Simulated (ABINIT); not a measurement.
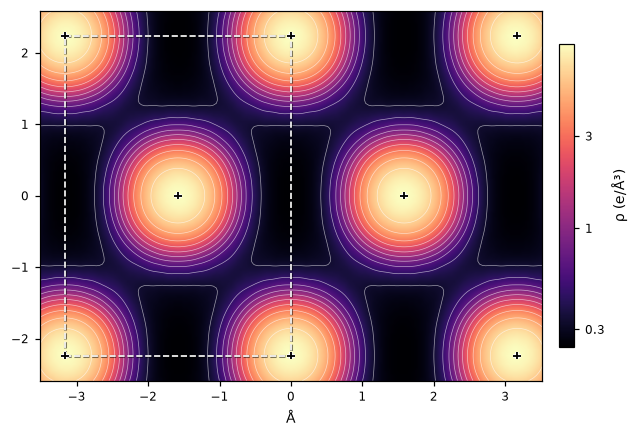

The valence electron density on a plane through atoms (crosses mark nuclei in the plane).

The calculation used Kohn-Sham DFT of a periodic cell, PBE, JTH PAW PBE v2.0 in ABINIT 10.8.3.

Candidates:
A. Mo, a = 3.17 Å, b = 3.17 Å, c = 3.17 Å, α = 90.00°, β = 90.00°, γ = 90.00°. Space group Im-3m; a cell that goes back to a database of computed crystals (as listed there, or changed since), not necessarily the ambient phase.
B. AlNi3, a = 3.52 Å, b = 3.52 Å, c = 3.52 Å, α = 90.00°, β = 90.00°, γ = 90.00°. Space group Pm-3m; a cell that goes back to a database of computed crystals (as listed there, or changed since), not necessarily the ambient phase; computed pressure about 9 GPa in this cell; spin-polarised.
C. RbBr, a = 4.13 Å, b = 4.13 Å, c = 4.13 Å, α = 90.00°, β = 90.00°, γ = 90.00°. Space group Pm-3m; a cell that goes back to a database of computed crystals (as listed there, or changed since), not necessarily the ambient phase.

Which candidate gave the map?

Candidate A: Mo on the (110) plane of the conventional cell, which holds Mo. Mo–Mo (2.74 Å): ρ is about 0.36 e/Å³ halfway.

Run times: 3 timed runs behind this (PBE single point) took 3.5 to 63 s of wall time each, on one thread of Arm Neoverse V1. Launch command: `abinit run.abi > log 2>&1`. The hosts were shared with other jobs, which can slow a run.
